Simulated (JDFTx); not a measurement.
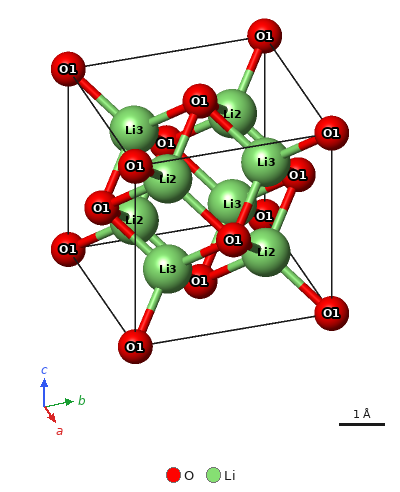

*The structure as given in the input (ball-and-stick view of the cell 4 times as large as that of the calculation, set on its symmetry axes, seen at an oblique angle; atoms are numbered from 1 in the order of the input).*

Geometry relaxation of Li2O (part 1 of 2)

- system: Li2O (3 atoms in the cell)
- method: Kohn-Sham DFT of a periodic cell, LDA, PseudoDojo-SR-LDA-0.4.1-standard, no spin polarisation (JDFTx 1.7.0 (patched build))

The structure derives from a Materials Project entry.

**Log**
```
*************** JDFTx 1.7.0 (patched build) ***************

Input parsed successfully to the following command list (including defaults):
[... the input with its defaults ...]

---------- Setting up symmetries ----------

Found 48 point-group symmetries of the bravais lattice
Found 48 space-group symmetries with basis
Applied RMS atom displacement 0 bohrs to make symmetries exact.

---------- Initializing the Grid ----------
R =
[            0      4.39712      4.39712  ]
[      4.39712            0      4.39712  ]
[      4.39712      4.39712            0  ]
unit cell volume = 170.033
G =
[  -0.714466   0.714466   0.714466  ]
[   0.714466  -0.714466   0.714466  ]
[   0.714466   0.714466  -0.714466  ]
Minimum fftbox size, Smin = [  52  52  52  ]
Chosen fftbox size, S = [  54  54  54  ]

---------- Initializing tighter grid for wavefunction operations ----------
R =
[            0      4.39712      4.39712  ]
[      4.39712            0      4.39712  ]
[      4.39712      4.39712            0  ]
unit cell volume = 170.033
G =
[  -0.714466   0.714466   0.714466  ]
[   0.714466  -0.714466   0.714466  ]
[   0.714466   0.714466  -0.714466  ]
Minimum fftbox size, Smin = [  40  40  40  ]
Chosen fftbox size, S = [  40  40  40  ]

---------- Exchange Correlation functional ----------
Initalized Slater LDA exchange.
Initalized Perdew-Wang LDA correlation.

---------- Setting up pseudopotentials ----------
Width of ionic core gaussian charges (only for fluid interactions / plotting) set to 0

Reading pseudopotential file 'pseudo/O.upf':
  'O' pseudopotential, 'SLA  PW   NOGX NOGC' functional
  Generated using ONCVPSP code by D. R. Hamann
  6 valence electrons, 2 orbitals, 5 projectors, 926 radial grid points, with lMax = 2
    2S    l: 0   occupation:  2.0   eigenvalue: -0.872925
    2P    l: 1   occupation:  4.0   eigenvalue: -0.338004
  Core radius for overlap checks: 1.39 bohrs.

Reading pseudopotential file 'pseudo/Li.upf':
  'Li' pseudopotential, 'SLA  PW   NOGX NOGC' functional
  Generated using ONCVPSP code by D. R. Hamann
  3 valence electrons, 2 orbitals, 4 projectors, 1001 radial grid points, with lMax = 1
    1S    l: 0   occupation:  2.0   eigenvalue: -1.878377
    2S    l: 0   occupation:  1.0   eigenvalue: -0.105608
  Core radius for overlap checks: 1.34 bohrs.

Initialized 2 species with 3 total atoms.

Folded 1 k-points by 10x10x10 to 1000 k-points.

---------- Setting up k-points, bands, fillings ----------
Reduced to 47 k-points under symmetry.
Computing the number of bands and number of electrons
Calculating initial fillings.
nElectrons:  12.000000   nBands: 11   nStates: 47

----- Setting up reduced wavefunction bases (one per k-point) -----
average nbasis = 2209.901 , ideal nbasis = 2210.559

---------- Setting up ewald sum ----------
Optimum gaussian width for ewald sums = 1.866595 bohr.
Real space sum over 1331 unit cells with max indices [  5  5  5  ]
Reciprocal space sum over 3375 terms with max indices [  7  7  7  ]

---------- Allocating electronic variables ----------
Initializing wave functions:  linear combination of atomic orbitals
Note: number of bands (11) exceeds available atomic orbitals (8)
O pseudo-atom occupations:   s ( 2 )  p ( 4 )
Li pseudo-atom occupations:   s ( 2 1 )
	FillingsUpdate:  mu: +0.390333711  nElectrons: 12.000000
LCAOMinimize: Iter:   0  F: -30.1590899969176292  |grad|_K:  1.087e-02  alpha:  1.000e+00
	FillingsUpdate:  mu: +0.266447178  nElectrons: 12.000000
LCAOMinimize: Iter:   1  F: -30.3064516381171956  |grad|_K:  3.438e-03  alpha:  2.977e-01  linmin: -3.655e-01  cgtest:  8.562e-01
LCAOMinimize: Encountered beta<0, resetting CG.
[... 9 lines of inner loops ...]
LCAOMinimize: Iter:   6  F: -30.3192623230275800  |grad|_K:  3.536e-07  alpha:  8.793e-01  linmin: -4.468e-05  cgtest:  5.397e-02
	FillingsUpdate:  mu: +0.246268747  nElectrons: 12.000000
LCAOMinimize: Iter:   7  F: -30.3192623231724667  |grad|_K:  6.404e-08  alpha:  4.083e-01  linmin: -2.608e-04  cgtest: -4.502e-03
LCAOMinimize: Converged (|Delta F|<1.000000e-06 for 2 iters).

--------- Lattice Minimization ---------

-------- Electronic minimization -----------
Will mix electronic density at each iteration.
	FillingsUpdate:  mu: +0.246268747  nElectrons: 12.000000
	FillingsUpdate:  mu: +0.207472342  nElectrons: 12.000000
SCF: Cycle:  0   F: -30.362045330678662   dF: -4.278e-02   |Residual|: 1.910e-01   |deigs|: 3.956e-01
	FillingsUpdate:  mu: +0.207185762  nElectrons: 12.000000
SCF: Cycle:  1   F: -30.398592532403374   dF: -3.655e-02   |Residual|: 5.636e-02   |deigs|: 3.712e-02
	FillingsUpdate:  mu: +0.207660845  nElectrons: 12.000000
SCF: Cycle:  2   F: -30.402070967824322   dF: -3.478e-03   |Residual|: 9.377e-03   |deigs|: 8.351e-03
	FillingsUpdate:  mu: +0.208742300  nElectrons: 12.000000
SCF: Cycle:  3   F: -30.402071940418587   dF: -9.726e-07   |Residual|: 3.251e-03   |deigs|: 1.645e-03
	FillingsUpdate:  mu: +0.208863197  nElectrons: 12.000000
SCF: Cycle:  4   F: -30.402079875730738   dF: -7.935e-06   |Residual|: 7.757e-04   |deigs|: 1.069e-03
	FillingsUpdate:  mu: +0.208990892  nElectrons: 12.000000
SCF: Cycle:  5   F: -30.402080431039046   dF: -5.553e-07   |Residual|: 1.262e-04   |deigs|: 2.996e-04
	FillingsUpdate:  mu: +0.208987665  nElectrons: 12.000000
SCF: Cycle:  6   F: -30.402080442389757   dF: -1.135e-08   |Residual|: 5.103e-05   |deigs|: 4.127e-05
	FillingsUpdate:  mu: +0.208992089  nElectrons: 12.000000
SCF: Cycle:  7   F: -30.402080444484124   dF: -2.094e-09   |Residual|: 2.118e-05   |deigs|: 1.938e-05
	FillingsUpdate:  mu: +0.208992385  nElectrons: 12.000000
SCF: Cycle:  8   F: -30.402080444813819   dF: -3.297e-10   |Residual|: 1.174e-05   |deigs|: 2.331e-05
	FillingsUpdate:  mu: +0.208992526  nElectrons: 12.000000
SCF: Cycle:  9   F: -30.402080444919697   dF: -1.059e-10   |Residual|: 3.339e-06   |deigs|: 2.279e-05
SCF: Converged (|Delta E|<1.000000e-09 for 2 iters).

Setting wave functions to eigenvectors of Hamiltonian
# Lattice vectors:
R =
[            0      4.39712      4.39712  ]
[      4.39712            0      4.39712  ]
[      4.39712      4.39712            0  ]
unit cell volume = 170.033

# Strain tensor in Cartesian coordinates:
[            0            0            0  ]
[            0            0            0  ]
[            0            0            0  ]

# Stress tensor in Cartesian coordinates [Eh/a0^3]:
[  0.000278327            0            0  ]
[            0  0.000278327            0  ]
[            0            0  0.000278327  ]

# Ionic positions in lattice coordinates:
ion O   0.000000000000000   0.000000000000000   0.000000000000000 1
ion Li   0.250000000000000   0.250000000000000   0.250000000000000 1
ion Li   0.750000000000000   0.750000000000000   0.750000000000000 1

# Forces in Cartesian coordinates:
force O  -0.000000000000000  -0.000000000000000  -0.000000000000000 1
force Li   0.000000000000000  -0.000000000000000  -0.000000000000000 1
force Li   0.000000000000000  -0.000000000000000   0.000000000000000 1

# Energy components:
   Eewald =      -18.4744399461134101
       EH =        7.4724333442127424
     Eloc =      -22.2560336865873509
      Enl =      -11.6755360984223788
      Exc =       -7.4026858329612031
 Exc_core =        0.4723322481663086
       KE =       21.4618495267855920
-------------------------------------
     Etot =      -30.4020804449196973
       TS =        0.0000000000000003
-------------------------------------
        F =      -30.4020804449196973

LatticeMinimize: Iter:   0  F: -30.402080444919697  |grad|_K:  1.480e-02

#--- Lowdin population analysis ---
# oxidation-state O -1.272
# oxidation-state Li +0.719 +0.719

-------- Electronic minimization -----------
Will mix electronic density at each iteration.
	FillingsUpdate:  mu: +0.208992526  nElectrons: 12.000000
	FillingsUpdate:  mu: +0.210413907  nElectrons: 12.000000
SCF: Cycle:  0   F: -30.402290691063097   dF: -1.572e-04   |Residual|: 2.073e-03   |deigs|: 8.371e-04
	FillingsUpdate:  mu: +0.210419485  nElectrons: 12.000000
SCF: Cycle:  1   F: -30.402294908954563   dF: -4.218e-06   |Residual|: 5.037e-04   |deigs|: 3.729e-04
	FillingsUpdate:  mu: +0.210418018  nElectrons: 12.000000
SCF: Cycle:  2   F: -30.402295227464702   dF: -3.185e-07   |Residual|: 5.500e-05   |deigs|: 7.931e-05
	FillingsUpdate:  mu: +0.210417056  nElectrons: 12.000000
SCF: Cycle:  3   F: -30.402295229882782   dF: -2.418e-09   |Residual|: 2.089e-05   |deigs|: 9.397e-06
	FillingsUpdate:  mu: +0.210416648  nElectrons: 12.000000
SCF: Cycle:  4   F: -30.402295230283272   dF: -4.005e-10   |Residual|: 7.450e-06   |deigs|: 5.418e-06
	FillingsUpdate:  mu: +0.210416233  nElectrons: 12.000000
SCF: Cycle:  5   F: -30.402295230312834   dF: -2.956e-11   |Residual|: 5.036e-06   |deigs|: 5.508e-06
SCF: Converged (|Delta E|<1.000000e-09 for 2 iters).

Setting wave functions to eigenvectors of Hamiltonian
LatticeMinimize: 	Wolfe criterion not satisfied: alpha: 1  (E-E0)/|gdotd0|: -0.981128  gdotd/gdotd0: 0.960368 (taking cubic step)

-------- Electronic minimization -----------
Will mix electronic density at each iteration.
	FillingsUpdate:  mu: +0.210416233  nElectrons: 12.000000
	FillingsUpdate:  mu: +0.213278082  nElectrons: 12.000000
SCF: Cycle:  0   F: -30.402680923143166   dF: -6.437e-04   |Residual|: 4.165e-03   |deigs|: 3.459e-03
	FillingsUpdate:  mu: +0.213289491  nElectrons: 12.000000
SCF: Cycle:  1   F: -30.402697826321379   dF: -1.690e-05   |Residual|: 1.003e-03   |deigs|: 7.417e-04
	FillingsUpdate:  mu: +0.213286580  nElectrons: 12.000000
SCF: Cycle:  2   F: -30.402699084005405   dF: -1.258e-06   |Residual|: 1.055e-04   |deigs|: 1.557e-04
	FillingsUpdate:  mu: +0.213284714  nElectrons: 12.000000
SCF: Cycle:  3   F: -30.402699092955444   dF: -8.950e-09   |Residual|: 3.907e-05   |deigs|: 1.352e-05
	FillingsUpdate:  mu: +0.213283851  nElectrons: 12.000000
SCF: Cycle:  4   F: -30.402699094414800   dF: -1.459e-09   |Residual|: 1.360e-05   |deigs|: 4.122e-06
	FillingsUpdate:  mu: +0.213283138  nElectrons: 12.000000
SCF: Cycle:  5   F: -30.402699094555295   dF: -1.405e-10   |Residual|: 7.377e-06   |deigs|: 2.176e-06
	FillingsUpdate:  mu: +0.213282907  nElectrons: 12.000000
SCF: Cycle:  6   F: -30.402699094621838   dF: -6.654e-11   |Residual|: 1.461e-06   |deigs|: 1.872e-06
SCF: Converged (|Delta E|<1.000000e-09 for 2 iters).

Setting wave functions to eigenvectors of Hamiltonian
# Lattice vectors:
R =
[            0       4.3768       4.3768  ]
[       4.3768            0       4.3768  ]
[       4.3768       4.3768            0  ]
unit cell volume = 167.687

# Strain tensor in Cartesian coordinates:
[  -0.00462106            0            0  ]
[            0  -0.00462106            0  ]
[            0            0  -0.00462106  ]

# Stress tensor in Cartesian coordinates [Eh/a0^3]:
[  0.000248632            0            0  ]
[            0  0.000248632            0  ]
[            0            0  0.000248632  ]

# Ionic positions in lattice coordinates:
ion O   0.000000000000000  -0.000000000000000   0.000000000000000 1
ion Li   0.250000000000000   0.250000000000000   0.250000000000000 1
ion Li   0.750000000000000   0.750000000000000   0.750000000000000 1

# Forces in Cartesian coordinates:
force O  -0.000000000000000  -0.000000000000000   0.000000000000000 1
force Li  -0.000000000000000   0.000000000000000   0.000000000000000 1
force Li  -0.000000000000000  -0.000000000000000   0.000000000000000 1

# Energy components:
   Eewald =      -18.5602078633346323
       EH =        7.4293361850797668
     Eloc =      -22.1356337708947706
      Enl =      -11.6812263909383844
      Exc =       -7.4086766182424739
 Exc_core =        0.4723322521114310
       KE =       21.4813771115972258
-------------------------------------
     Etot =      -30.4026990946218376
       TS =        0.0000000000000003
-------------------------------------
        F =      -30.4026990946218376

LatticeMinimize: Iter:   1  F: -30.402699094621838  |grad|_K:  1.303e-02  alpha:  3.000e+00  linmin: -1.000e+00

#--- Lowdin population analysis ---
# oxidation-state O -1.275
# oxidation-state Li +0.720 +0.720

-------- Electronic minimization -----------
Will mix electronic density at each iteration.
	FillingsUpdate:  mu: +0.213282907  nElectrons: 12.000000
	FillingsUpdate:  mu: +0.246018084  nElectrons: 12.000000
SCF: Cycle:  0   F: -30.402491160802832   dF: -5.656e-02   |Residual|: 4.687e-02   |deigs|: 4.527e-01
	FillingsUpdate:  mu: +0.246150458  nElectrons: 12.000000
SCF: Cycle:  1   F: -30.404552527218634   dF: -2.061e-03   |Residual|: 1.084e-02   |deigs|: 8.115e-03
	FillingsUpdate:  mu: +0.246113500  nElectrons: 12.000000
SCF: Cycle:  2   F: -30.404674607125934   dF: -1.221e-04   |Residual|: 9.468e-04   |deigs|: 1.599e-03
	FillingsUpdate:  mu: +0.246107162  nElectrons: 12.000000
SCF: Cycle:  3   F: -30.404675116334232   dF: -5.092e-07   |Residual|: 4.354e-04   |deigs|: 1.417e-04
	FillingsUpdate:  mu: +0.246103828  nElectrons: 12.000000
SCF: Cycle:  4   F: -30.404675196192191   dF: -7.986e-08   |Residual|: 1.437e-04   |deigs|: 5.114e-05
	FillingsUpdate:  mu: +0.246100546  nElectrons: 12.000000
SCF: Cycle:  5   F: -30.404675206131969   dF: -9.940e-09   |Residual|: 4.512e-05   |deigs|: 1.723e-05
	FillingsUpdate:  mu: +0.246099737  nElectrons: 12.000000
SCF: Cycle:  6   F: -30.404675209768463   dF: -3.636e-09   |Residual|: 1.225e-05   |deigs|: 8.565e-06
	FillingsUpdate:  mu: +0.246098989  nElectrons: 12.000000
SCF: Cycle:  7   F: -30.404675210046133   dF: -2.777e-10   |Residual|: 5.493e-06   |deigs|: 1.559e-06
	FillingsUpdate:  mu: +0.246098767  nElectrons: 12.000000
SCF: Cycle:  8   F: -30.404675210111851   dF: -6.572e-11   |Residual|: 1.957e-07   |deigs|: 1.528e-06
SCF: Converged (|Delta E|<1.000000e-09 for 2 iters).

Setting wave functions to eigenvectors of Hamiltonian
# Lattice vectors:
R =
[            0      4.23166      4.23166  ]
[      4.23166            0      4.23166  ]
[      4.23166      4.23166            0  ]
unit cell volume = 151.552

# Strain tensor in Cartesian coordinates:
[    -0.037629            0            0  ]
[            0    -0.037629            0  ]
[            0            0    -0.037629  ]

# Stress tensor in Cartesian coordinates [Eh/a0^3]:
[ -2.71083e-05            0            0  ]
[            0 -2.71083e-05            0  ]
[            0            0 -2.71083e-05  ]

# Ionic positions in lattice coordinates:
ion O   0.000000000000000   0.000000000000000  -0.000000000000000 1
ion Li   0.250000000000000   0.250000000000000   0.250000000000000 1
ion Li   0.750000000000000   0.750000000000000   0.750000000000000 1

# Forces in Cartesian coordinates:
force O   0.000000000000000  -0.000000000000000  -0.000000000000000 1
force Li   0.000000000000000   0.000000000000000  -0.000000000000000 1
force Li  -0.000000000000000  -0.000000000000000   0.000000000000000 1

# Energy components:
   Eewald =      -19.1967964963326381
       EH =        7.1172015365672676
     Eloc =      -21.2517827933619863
      Enl =      -11.7256640948632018
      Exc =       -7.4545978420832544
 Exc_core =        0.4723322619914955
       KE =       21.6346322179704664
-------------------------------------
     Etot =      -30.4046752101118507
       TS =        0.0000000000000003
-------------------------------------
        F =      -30.4046752101118507

LatticeMinimize: Iter:   2  F: -30.404675210111851  |grad|_K:  1.284e-03  alpha:  1.000e+00  linmin:  1.000e+00

#--- Lowdin population analysis ---
# oxidation-state O -1.296
# oxidation-state Li +0.729 +0.729
```

The LDA cell relaxation behind this (3 atoms in its input) needed 3.4 min of wall time on one thread of Arm Neoverse V1. Command: `jdftx -c 1 -i Li2O.in -o Li2O.out`. The host was shared with other jobs, which can slow a run.
